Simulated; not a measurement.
Cell and atoms:

```yaml
crystal:
  lattice:
    - [3.15429, 0.00000, 0.00000]
    - [-1.57715, 2.73170, 0.00000]
    - [0.00000, 0.00000, 18.81065]
  atoms:
    - { symbol: W, position: [0.66667, 0.33333, 0.50000] }
    - { symbol: W, position: [0.33333, 0.66667, 0.82295] }
    - { symbol: W, position: [0.33333, 0.66667, 0.17705] }
    - { symbol: S, position: [0.66667, 0.33333, 0.90669] }
    - { symbol: S, position: [0.66667, 0.33333, 0.26078] }
    - { symbol: S, position: [0.33333, 0.66667, 0.58371] }
    - { symbol: S, position: [0.66667, 0.33333, 0.73922] }
    - { symbol: S, position: [0.66667, 0.33333, 0.09331] }
    - { symbol: S, position: [0.33333, 0.66667, 0.41629] }
```

Question: What crystal do these data define?

Answer: The material is WS2. The atoms follow space group P-6m2 (No. 187); the Bravais lattice is primitive hexagonal. There are 9 atoms in the cell: 3 W, 6 S. The polyhedra are WS6 trigonal prisms; they share edges. About every W there are six S in a trigonal prismatic arrangement at 2.41 Å. Each S atom is coordinated by three W in a trigonal pyramidal arrangement at 2.41 Å. Some metal-metal contacts may not be counted. The contacts within bonding distance build WS2 layers parallel to (001).

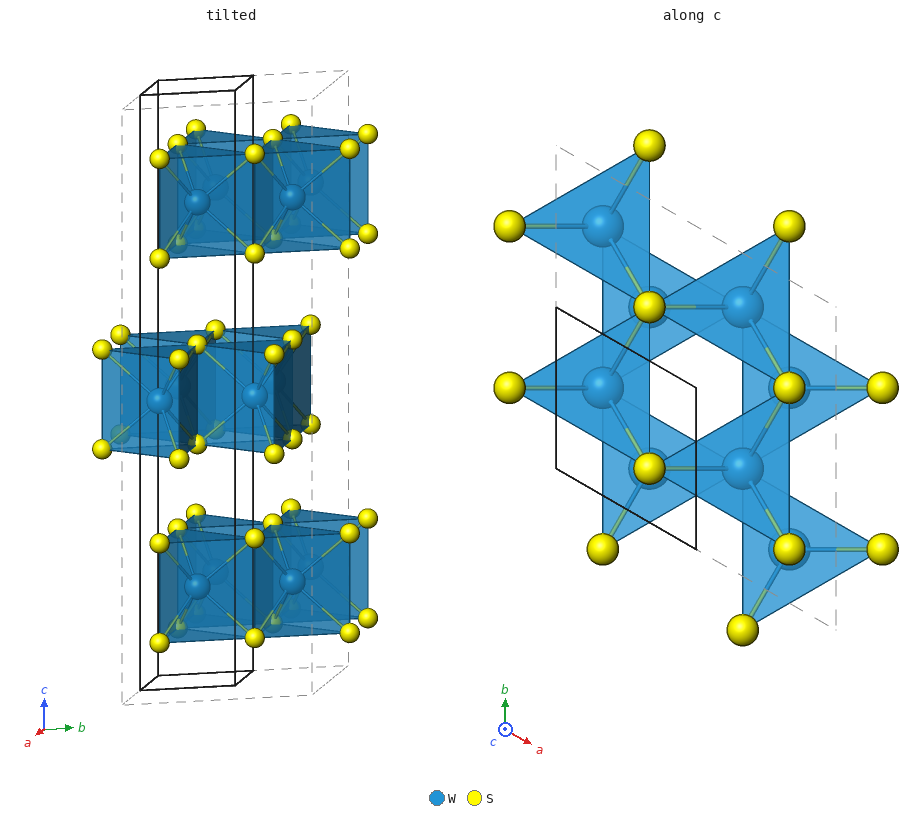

An orthographic polyhedral view of the structure, slightly off an axis and along the c axis. Shown are 2×2×1 repeats of the conventional unit cell, one of them outlined in solid lines. Some neighbours outside the box are added.

Its origin is a structure listed in the Materials Project. Relaxation method: unnamed code, DFT PBE+D3(BJ), scalar-relativistic, plane waves, PAW.

A run of the PBE+D3(BJ) cell relaxation behind this (9 atoms in its input) took 3.5 min of wall time on 4 threads of Arm Neoverse V1, with a peak memory of 0.71 GiB. Command: `dft run input.yaml --threads 4 --pin off --max-ram 10240MiB --backend cpu --events-out ev --progress --plain --runs-dir out`. The host was shared, so the time is rough. The program was a development build.
